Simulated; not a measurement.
**Geometry relaxation, with input and output: NiSi$_{2}$ (part 3 of 3)**

The same run, continued: NiSi$_{2}$ (slab, 24 atoms in the cell); DFT PBE+D3(BJ), scalar-relativistic, plane waves, PAW, no spin polarisation; cutoff 420 eV, 4×6×1 k-mesh, Gaussian smearing of 0.1 eV. The structure derives from an entry of the Crystallography Open Database. The input holds or restrains some coordinates. It belongs to a series of runs on one base structure; here: clean slab, lower half held.

Geometry of the input (Å; fractional positions):
```
7.6107  0.0000  0.0000
0.0000  5.3816  0.0000
0.0000  0.0000  22.7080
Si 0.5000  0.7500  0.3743
Si 0.0000  0.7500  0.3743
Si 0.5000  0.2500  0.3743
Si 0.0000  0.2500  0.3743
Ni 0.2500  0.5000  0.3743
Ni 0.7500  0.5000  0.3743
Si 0.7500  0.2500  0.4581
Si 0.2500  0.2500  0.4581
Si 0.7500  0.7500  0.4581
Si 0.2500  0.7500  0.4581
Ni 0.5000  0.0000  0.4581
Ni 0.0000  0.0000  0.4581
Si 0.0000  0.7500  0.5419
Si 0.5000  0.7500  0.5419
Si 0.0000  0.2500  0.5419
Si 0.5000  0.2500  0.5419
Ni 0.7500  0.5000  0.5419
Ni 0.2500  0.5000  0.5419
Si 0.2500  0.2500  0.6257
Si 0.7500  0.2500  0.6257
Si 0.2500  0.7500  0.6257
Si 0.7500  0.7500  0.6257
Ni 0.0000  0.0000  0.6257
Ni 0.5000  0.0000  0.6257
```

## Output, continued
```
  k-point 11: bands = ["-103.0981", "-103.0981", "-103.0104", "-103.0104", "-102.4028", "-102.4028", "-102.3722", "-102.3722", "-63.4993", "-63.4993", "-63.4975", "-63.4975", "-63.4902", "-63.4902", "-63.4298", "-63.4298", "-63.4189", "-63.4189", "-63.3766", "-63.3766", "-62.9250", "-62.9250", "-62.8475", "-62.8475", "-62.8355", "-62.8355", "-62.8220", "-62.8220", "-62.6590", "-62.6590", "-62.6563", "-62.6563", "-9.9836", "-9.9836", "-9.9313", "-9.9313", "-8.6261", "-8.6261", "-8.4453", "-8.4453", "-6.7321", "-6.7321", "-6.4483", "-6.4483", "-6.0820", "-6.0820", "-5.9595", "-5.9595", "-3.8673", "-3.8673", "-3.7700", "-3.7700", "-3.4333", "-3.4333", "-3.3347", "-3.3347", "-2.7093", "-2.7093", "-2.6902", "-2.6902", "-2.5821", "-2.5821", "-2.5152", "-2.5152", "-2.3224", "-2.3224", "-2.2844", "-2.2844", "-2.0256", "-2.0256", "-1.9680", "-1.9680", "-1.6902", "-1.6902", "-1.6310", "-1.6310", "-1.5732", "-1.5732", "-1.4917", "-1.4917", "-1.2365", "-1.2365", "-1.2183", "-1.2183", "-1.1526", "-1.1526", "-1.0937", "-1.0937", "-0.9166", "-0.9166", "-0.7925", "-0.7925", "-0.4389", "-0.4389", "-0.3639", "-0.3639", "0.2047", "0.2047", "0.4350", "0.4350", "0.7793", "0.7793", "1.0941", "1.0941", "1.4277", "1.4277", "1.4871", "1.4871", "2.9204", "2.9204", "3.1499", "3.1499", "3.6865", "3.6865", "3.8644", "3.8644", "4.2179", "4.2179", "4.2999", "4.2999", "4.3247", "4.3247", "4.5652", "4.5652", "5.2204", "5.2204", "5.3304", "5.3304"]
--- Relaxed structure (5 steps of the walk, 5 accepted, 0 SCFs on fresh bases) ---
  F+E_penalty+E_count = -56901.24238478 eV   max|allowed force component| = 6.937e-3 eV/Å
  atoms:
    - { symbol: Si, position: [0.49999999999999994, 0.7500000000000001, 0.3743172934] }
    - { symbol: Si, position: [0.0, 0.7500000000000001, 0.3743172934] }
    - { symbol: Si, position: [0.49999999999999994, 0.25, 0.3743172934] }
    - { symbol: Si, position: [0.0, 0.25, 0.3743172934] }
    - { symbol: Ni, position: [0.24999999999999997, 0.5, 0.3743172934] }
    - { symbol: Ni, position: [0.75, 0.5, 0.3743172934] }
    - { symbol: Si, position: [0.75, 0.25, 0.4581057645] }
    - { symbol: Si, position: [0.24999999999999997, 0.25, 0.4581057645] }
    - { symbol: Si, position: [0.75, 0.7500000000000001, 0.4581057645] }
    - { symbol: Si, position: [0.24999999999999997, 0.7500000000000001, 0.4581057645] }
    - { symbol: Ni, position: [0.49999999999999994, 0.0, 0.4581057645] }
    - { symbol: Ni, position: [0.0, 0.0, 0.4581057645] }
    - { symbol: Si, position: [-5.397463422190821e-19, 0.7529423388202686, 0.544455702004386] }
    - { symbol: Si, position: [0.49999999999999994, 0.7529423388202686, 0.544455702004386] }
    - { symbol: Si, position: [-3.0875914258876906e-19, 0.24705766117973138, 0.544455702004386] }
    - { symbol: Si, position: [0.49999999999999994, 0.24705766117973138, 0.544455702004386] }
    - { symbol: Ni, position: [0.75, 0.5, 0.5382807838006605] }
    - { symbol: Ni, position: [0.24999999999999997, 0.5, 0.5382807838006605] }
    - { symbol: Si, position: [0.24999999999999997, 0.26633039076624854, 0.6272597232841582] }
    - { symbol: Si, position: [0.75, 0.26633039076624854, 0.6272597232841582] }
    - { symbol: Si, position: [0.24999999999999997, 0.7336696092337515, 0.6272597232841582] }
    - { symbol: Si, position: [0.75, 0.7336696092337515, 0.6272597232841582] }
    - { symbol: Ni, position: [-6.83052253616938e-21, -5.729439881876592e-32, 0.6257239465330291] }
    - { symbol: Ni, position: [0.49999999999999994, -5.729439881876592e-32, 0.6257239465330291] }
```

## Trajectory as extended XYZ (Å, eV, eV/Å), 5 frames, from step=1 to step=5
```
24
Lattice="7.6107 0.0000 0.0000 0.0000 5.3816 0.0000 0.0000 0.0000 22.7080" Properties=species:S:1:pos:R:3:forces:R:3 step=1 energy=-56900.97480
Si    3.8053    4.0362    8.5000    0.0000   0.3660  -0.1990
Si    0.0000    4.0362    8.5000    0.0000   0.3660  -0.1990
Si    3.8053    1.3454    8.5000    0.0000  -0.3660  -0.1990
Si    0.0000    1.3454    8.5000    0.0000  -0.3660  -0.1990
Ni    1.9027    2.6908    8.5000    0.0000   0.0000   0.4519
Ni    5.7080    2.6908    8.5000    0.0000   0.0000   0.4519
Si    5.7080    1.3454   10.4027    0.0000   0.2154  -0.5404
Si    1.9027    1.3454   10.4027    0.0000   0.2154  -0.5404
Si    5.7080    4.0362   10.4027    0.0000  -0.2154  -0.5404
Si    1.9027    4.0362   10.4027    0.0000  -0.2154  -0.5404
Ni    3.8053    0.0000   10.4027    0.0000   0.0000   1.0635
Ni    0.0000    0.0000   10.4027    0.0000   0.0000   1.0635
Si    0.0000    4.0362   12.3053    0.0000   0.2154   0.5404
Si    3.8053    4.0362   12.3053    0.0000   0.2154   0.5404
Si    0.0000    1.3454   12.3053    0.0000  -0.2154   0.5404
Si    3.8053    1.3454   12.3053    0.0000  -0.2154   0.5404
Ni    5.7080    2.6908   12.3053    0.0000   0.0000  -1.0635
Ni    1.9027    2.6908   12.3053    0.0000   0.0000  -1.0635
Si    1.9027    1.3454   14.2080    0.0000   0.3660   0.1990
Si    5.7080    1.3454   14.2080    0.0000   0.3660   0.1990
Si    1.9027    4.0362   14.2080    0.0000  -0.3660   0.1990
Si    5.7080    4.0362   14.2080    0.0000  -0.3660   0.1990
Ni    0.0000    0.0000   14.2080    0.0000   0.0000  -0.4519
Ni    3.8053    0.0000   14.2080    0.0000   0.0000  -0.4519
24
Lattice="7.6107 0.0000 0.0000 0.0000 5.3816 0.0000 0.0000 0.0000 22.7080" Properties=species:S:1:pos:R:3:forces:R:3 step=2 energy=-56901.10638
Si    3.8053    4.0362    8.5000    0.0000   0.3731  -0.1581
Si    0.0000    4.0362    8.5000    0.0000   0.3731  -0.1581
Si    3.8053    1.3454    8.5000    0.0000  -0.3731  -0.1581
Si    0.0000    1.3454    8.5000    0.0000  -0.3731  -0.1581
Ni    1.9027    2.6908    8.5000    0.0000   0.0000   0.3975
Ni    5.7080    2.6908    8.5000    0.0000   0.0000   0.3975
Si    5.7080    1.3454   10.4027    0.0000   0.1573  -0.5527
Si    1.9027    1.3454   10.4027    0.0000   0.1573  -0.5527
Si    5.7080    4.0362   10.4027    0.0000  -0.1573  -0.5527
Si    1.9027    4.0362   10.4027    0.0000  -0.1573  -0.5527
Ni    3.8053    0.0000   10.4027    0.0000   0.0000   1.1060
Ni    0.0000    0.0000   10.4027    0.0000   0.0000   1.1060
Si    0.0000    4.0436   12.3273    0.0000   0.1196   0.3493
Si    3.8053    4.0436   12.3273    0.0000   0.1196   0.3493
Si    0.0000    1.3380   12.3273    0.0000  -0.1196   0.3493
Si    3.8053    1.3380   12.3273    0.0000  -0.1196   0.3493
Ni    5.7080    2.6908   12.2788    0.0000   0.0000  -0.7275
Ni    1.9027    2.6908   12.2788    0.0000   0.0000  -0.7275
Si    1.9027    1.3688   14.2200    0.0000   0.3584   0.1301
Si    5.7080    1.3688   14.2200    0.0000   0.3584   0.1301
Si    1.9027    4.0128   14.2200    0.0000  -0.3584   0.1301
Si    5.7080    4.0128   14.2200    0.0000  -0.3584   0.1301
Ni    0.0000    0.0000   14.2100    0.0000   0.0000  -0.3153
Ni    3.8053    0.0000   14.2100    0.0000   0.0000  -0.3153
24
Lattice="7.6107 0.0000 0.0000 0.0000 5.3816 0.0000 0.0000 0.0000 22.7080" Properties=species:S:1:pos:R:3:forces:R:3 step=3 energy=-56901.12484
Si    3.8053    4.0362    8.5000    0.0000   0.3768  -0.0818
Si    0.0000    4.0362    8.5000    0.0000   0.3768  -0.0818
Si    3.8053    1.3454    8.5000    0.0000  -0.3768  -0.0818
Si    0.0000    1.3454    8.5000    0.0000  -0.3768  -0.0818
Ni    1.9027    2.6908    8.5000    0.0000   0.0000   0.2941
Ni    5.7080    2.6908    8.5000    0.0000   0.0000   0.2941
Si    5.7080    1.3454   10.4027    0.0000  -0.1851  -0.8164
Si    1.9027    1.3454   10.4027    0.0000  -0.1851  -0.8164
Si    5.7080    4.0362   10.4027    0.0000   0.1851  -0.8164
Si    1.9027    4.0362   10.4027    0.0000   0.1851  -0.8164
Ni    3.8053    0.0000   10.4027    0.0000   0.0000   1.1645
Ni    0.0000    0.0000   10.4027    0.0000   0.0000   1.1645
Si    0.0000    4.0469   12.3666    0.0000   0.0583  -0.1561
Si    3.8053    4.0469   12.3666    0.0000   0.0583  -0.1561
Si    0.0000    1.3346   12.3666    0.0000  -0.0583  -0.1561
Si    3.8053    1.3346   12.3666    0.0000  -0.0583  -0.1561
Ni    5.7080    2.6908   12.1823    0.0000   0.0000   0.4518
Ni    1.9027    2.6908   12.1823    0.0000   0.0000   0.4518
Si    1.9027    1.4959   14.2397    0.0000  -0.7990   0.0014
Si    5.7080    1.4959   14.2397    0.0000  -0.7990   0.0014
Si    1.9027    3.8856   14.2397    0.0000   0.7990   0.0014
Si    5.7080    3.8856   14.2397    0.0000   0.7990   0.0014
Ni    0.0000    0.0000   14.1898    0.0000   0.0000   0.1961
Ni    3.8053    0.0000   14.1898    0.0000   0.0000   0.1961
24
Lattice="7.6107 0.0000 0.0000 0.0000 5.3816 0.0000 0.0000 0.0000 22.7080" Properties=species:S:1:pos:R:3:forces:R:3 step=4 energy=-56901.24002
Si    3.8053    4.0362    8.5000    0.0000   0.3797  -0.0947
Si    0.0000    4.0362    8.5000    0.0000   0.3797  -0.0947
Si    3.8053    1.3454    8.5000    0.0000  -0.3797  -0.0947
Si    0.0000    1.3454    8.5000    0.0000  -0.3797  -0.0947
Ni    1.9027    2.6908    8.5000    0.0000   0.0000   0.3179
Ni    5.7080    2.6908    8.5000    0.0000   0.0000   0.3179
Si    5.7080    1.3454   10.4027    0.0000   0.0211  -0.6134
Si    1.9027    1.3454   10.4027    0.0000   0.0211  -0.6134
Si    5.7080    4.0362   10.4027    0.0000  -0.0211  -0.6134
Si    1.9027    4.0362   10.4027    0.0000  -0.0211  -0.6134
Ni    3.8053    0.0000   10.4027    0.0000   0.0000   1.1585
Ni    0.0000    0.0000   10.4027    0.0000   0.0000   1.1585
Si    0.0000    4.0552   12.3639    0.0000  -0.0341   0.0284
Si    3.8053    4.0552   12.3639    0.0000  -0.0341   0.0284
Si    0.0000    1.3264   12.3639    0.0000   0.0341   0.0284
Si    3.8053    1.3264   12.3639    0.0000   0.0341   0.0284
Ni    5.7080    2.6908   12.2300    0.0000   0.0000  -0.0344
Ni    1.9027    2.6908   12.2300    0.0000   0.0000  -0.0344
Si    1.9027    1.4253   14.2508    0.0000   0.0900  -0.0349
Si    5.7080    1.4253   14.2508    0.0000   0.0900  -0.0349
Si    1.9027    3.9562   14.2508    0.0000  -0.0900  -0.0349
Si    5.7080    3.9562   14.2508    0.0000  -0.0900  -0.0349
Ni    0.0000    0.0000   14.2139    0.0000   0.0000  -0.0158
Ni    3.8053    0.0000   14.2139    0.0000   0.0000  -0.0158
24
Lattice="7.6107 0.0000 0.0000 0.0000 5.3816 0.0000 0.0000 0.0000 22.7080" Properties=species:S:1:pos:R:3:forces:R:3 step=5 energy=-56901.24238
Si    3.8053    4.0362    8.5000    0.0000   0.3812  -0.0930
Si    0.0000    4.0362    8.5000    0.0000   0.3812  -0.0930
Si    3.8053    1.3454    8.5000    0.0000  -0.3812  -0.0930
Si    0.0000    1.3454    8.5000    0.0000  -0.3812  -0.0930
Ni    1.9027    2.6908    8.5000    0.0000   0.0000   0.3148
Ni    5.7080    2.6908    8.5000    0.0000   0.0000   0.3148
Si    5.7080    1.3454   10.4027    0.0000  -0.0087  -0.6461
Si    1.9027    1.3454   10.4027    0.0000  -0.0087  -0.6461
Si    5.7080    4.0362   10.4027    0.0000   0.0087  -0.6461
Si    1.9027    4.0362   10.4027    0.0000   0.0087  -0.6461
Ni    3.8053    0.0000   10.4027    0.0000   0.0000   1.1672
Ni    0.0000    0.0000   10.4027    0.0000   0.0000   1.1672
Si    0.0000    4.0520   12.3635    0.0000   0.0069  -0.0032
Si    3.8053    4.0520   12.3635    0.0000   0.0069  -0.0032
Si    0.0000    1.3296   12.3635    0.0000  -0.0069  -0.0032
Si    3.8053    1.3296   12.3635    0.0000  -0.0069  -0.0032
Ni    5.7080    2.6908   12.2233    0.0000   0.0000   0.0035
Ni    1.9027    2.6908   12.2233    0.0000   0.0000   0.0035
Si    1.9027    1.4333   14.2438    0.0000  -0.0018  -0.0017
Si    5.7080    1.4333   14.2438    0.0000  -0.0018  -0.0017
Si    1.9027    3.9483   14.2438    0.0000   0.0018  -0.0017
Si    5.7080    3.9483   14.2438    0.0000   0.0018  -0.0017
Ni    0.0000    0.0000   14.2089    0.0000   0.0000   0.0025
Ni    3.8053    0.0000   14.2089    0.0000   0.0000   0.0025
```

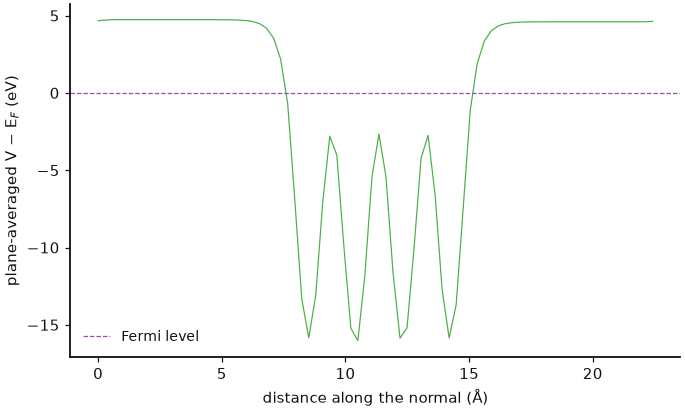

Figure 1. Plane average of the electrostatic potential energy of an electron across the cell, from the Fermi level. The vacuum level lies 4.60 eV above the Fermi level on the upper side and 4.74 eV on the lower.

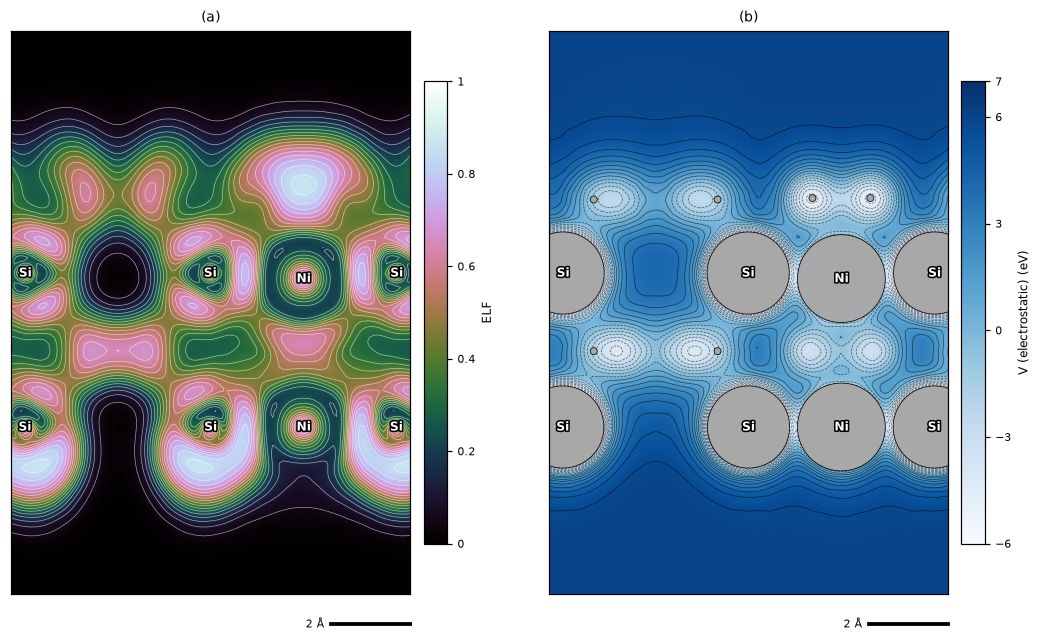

Figure 2. (a) electron localisation function; (b) electrostatic potential (local pseudopotential plus Hartree) felt by an electron on the (110) plane of the calculation cell, a cut from vacuum to vacuum. Grey discs, where drawn, cover atomic cores. Atoms in the plane: Si and Ni. Si–Ni (2.33 Å): the ELF is about 0.55 at the midpoint. The strong features right at Ni lie inside the PAW spheres (semicore, d or f shells) and say nothing about bonding. In a PAW calculation such maps are meaningful between the atoms, not at the nuclei.

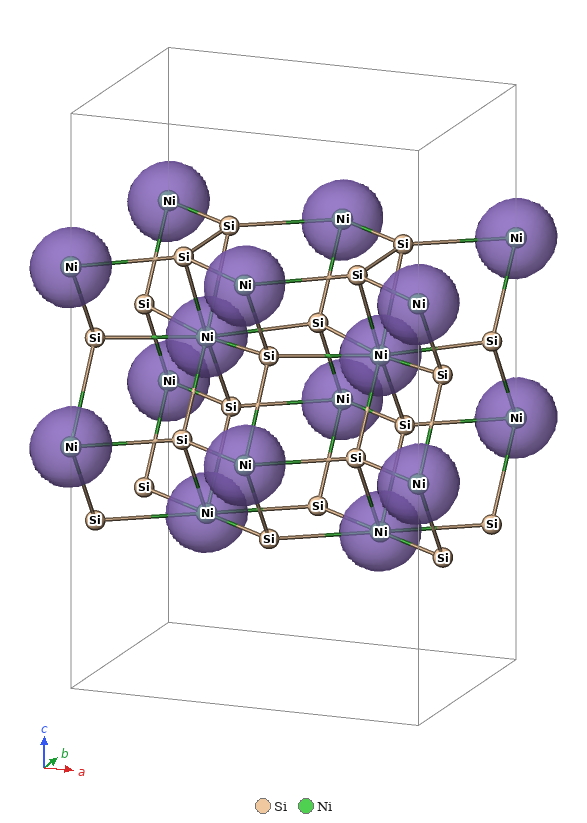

Figure 3. Isosurface of the valence electron density at 1 e/Å³ (purple), seen slightly off an axis. Sticks mark near contacts. At this value the density breaks into separate islands; it holds about 55 % of the electrons treated as valence (semicore included). It is pinched off along the Si–Ni (2.26 Å), Si–Si (2.52 Å), Si–Ni (2.33 Å) and Si–Ni (2.38 Å) contacts. On the grid the lowest density along these lines, outside the cores, is 0.5 e/Å³ (Si–Ni, 2.26 Å), 0.42 e/Å³ (Si–Si, 2.52 Å), 0.48 e/Å³ (Si–Ni, 2.33 Å) and 0.42 e/Å³ (Si–Ni, 2.38 Å).

## Key numbers

| quantity | value |
| --- | --- |
| outcome | converged under the restraints of the input |
| electrons treated | 208 |
| free energy | −56901.2424 eV |
| work function, top face | 4.60 eV |
| work function, bottom face | 4.74 eV |
| Fermi energy | 1.317 eV |
| gap on the k-point mesh | none (metallic) |
| final volume | 930.06 Å³ |
| work function (upper face) | 4.60 eV |
| largest force (length of the vector) at the end, held atoms and coordinates included | 1.167 eV/Å |
| hardware | 4 threads of Intel Xeon (Sapphire Rapids), 32 GiB of memory available, shared host |
| wall time | 2.5 min (CPU time 9.8 min) |
| peak memory | 3 GiB |

## Remarks

Warnings of the run: the exchange-correlation potential is rough where the density is thin. The run has no spin polarisation, so a magnetic state may lie lower.
